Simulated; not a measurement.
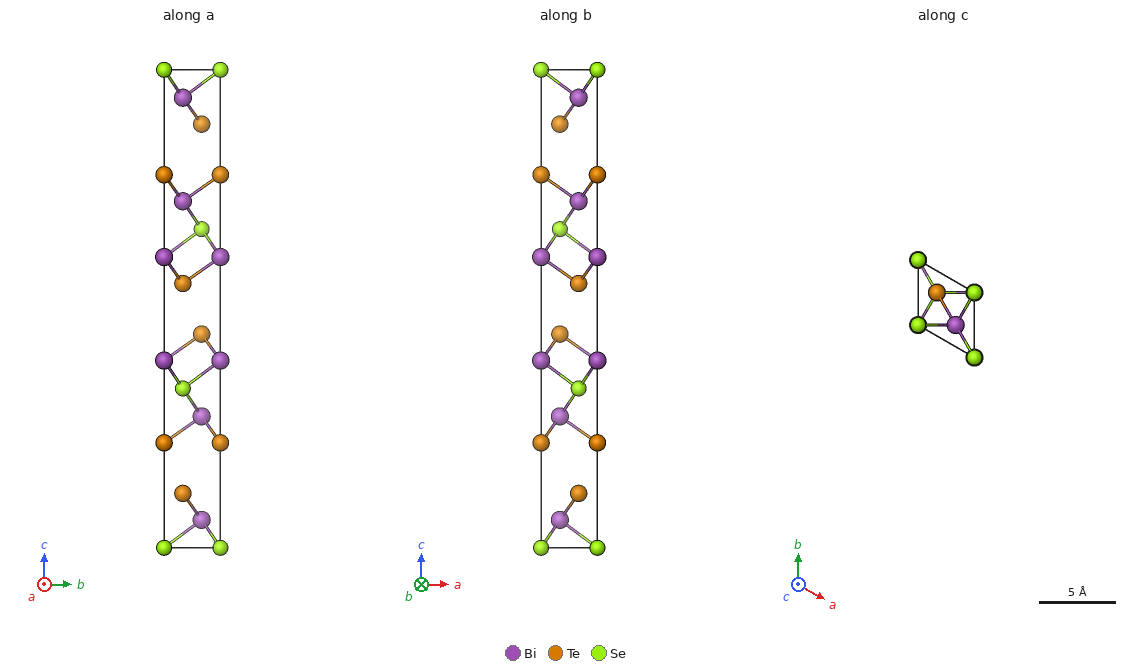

Structure drawing (ball-and-stick), viewed along the a axis, along the b axis and along the c axis. The edges of the conventional unit cell are marked.

Bond cut-offs: Bi–Se up to 3.48 Å, Bi–Te up to 3.72 Å (cut-off distances).

The composition is Bi₂Te₂Se.

**How many neighbours does Te have, and of what kind?**

Three Bi in a trigonal pyramidal arrangement at about 3.1 Å.

**In how many dimensions do the bonds extend?**

The contacts within bonding distance build Bi2Te2Se layers parallel to (001).

Provenance: a structure listed in the Materials Project. Earlier steps of the study may have refined or changed the cell and positions. It was the input of a calculation with the program.

The r2SCAN single point behind this (5 atoms in its input) needed 12 s of wall time on 8 threads of AMD EPYC (Zen 3), with a peak memory of 1.3 GiB. The host was shared with other jobs. The program was a development build.
